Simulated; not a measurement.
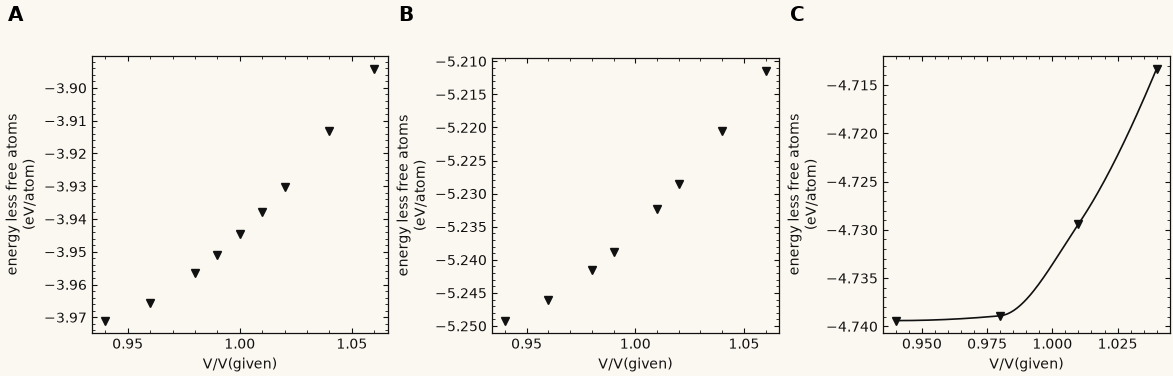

Each panel shows the energy less free atoms against V/V(given) for one of these solids: LaZn, Pm-3m (No. 221), 26.4 Å³/atom; LiF, Fm-3m (No. 225), 8.2 Å³/atom; MgS, Fm-3m (No. 225), 17.6 Å³/atom.

Method: periodic Kohn-Sham DFT of a crystal at fixed atoms, scaled to the stated factor times the given cell; pressure positive in compression, energy less spherical unpolarised free atoms. Level: LDA.

Match the panels to the solids.

Answer. A is LaZn (energy less free atoms from −3.9710 eV/atom to −3.8941 eV/atom); B is LiF (energy less free atoms from −5.2492 eV/atom to −5.2114 eV/atom); C is MgS (energy less free atoms from −4.7394 eV/atom to −4.7133 eV/atom).

For LaZn, limits of the calculation: no spin-orbit coupling on heavy atoms; the volumes run don't bracket the minimum of the energy, so any equilibrium value is extrapolated.

For LiF, limits of the calculation: the volumes run don't bracket the minimum of the energy, so any equilibrium value is extrapolated.

Cost: 21 timed runs behind this (inputs of 2 atoms) needed 3.1 to 22 s of wall time each (median 4.8 s), on one thread of Arm Neoverse V1 or Arm Neoverse V2. The hosts were shared, so the times are rough. The program was a development build.
